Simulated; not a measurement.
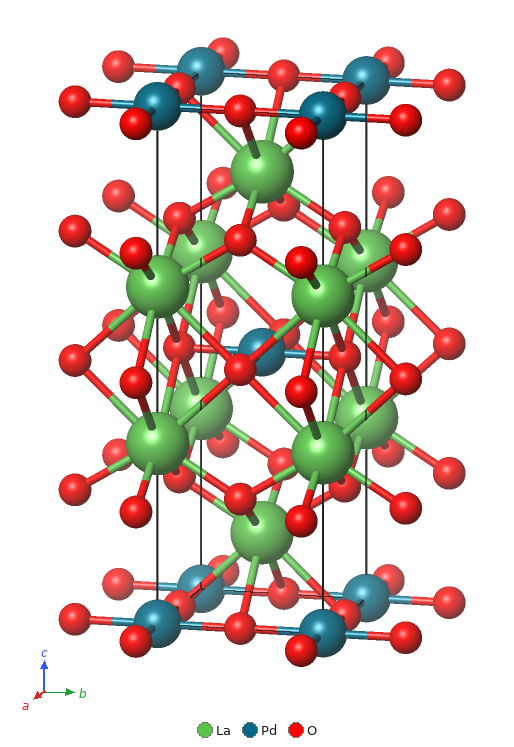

Drawn in the ball-and-stick manner and seen slightly off an axis. The parallelepiped is the conventional unit cell. A few atoms beyond the faces are included.

The composition is La₂PdO₄.

What is the coordination of La?

Each La has eight O in a distorted cubic arrangement.

To which atoms is each Pd bonded?

Four O in a square planar arrangement.

How do the bonded atoms link up through the crystal?

The bonds build a three-dimensional framework.

Provenance: a structure as deposited in the Crystallography Open Database. Earlier steps of the study, as a rule a relaxation of our own, may have changed the cell and positions, so they can lie some per cent off the listed ones. It was run through an electronic-structure code as a DFT input.

Cost: the PBE single point behind this (21 atoms in its input) took 7.3 s (wall time) on 8 threads of Intel Xeon Platinum 8259CL (Skylake/Cascade Lake), with a peak memory of 2.1 GiB. The host was shared with other jobs. The program was a development build.
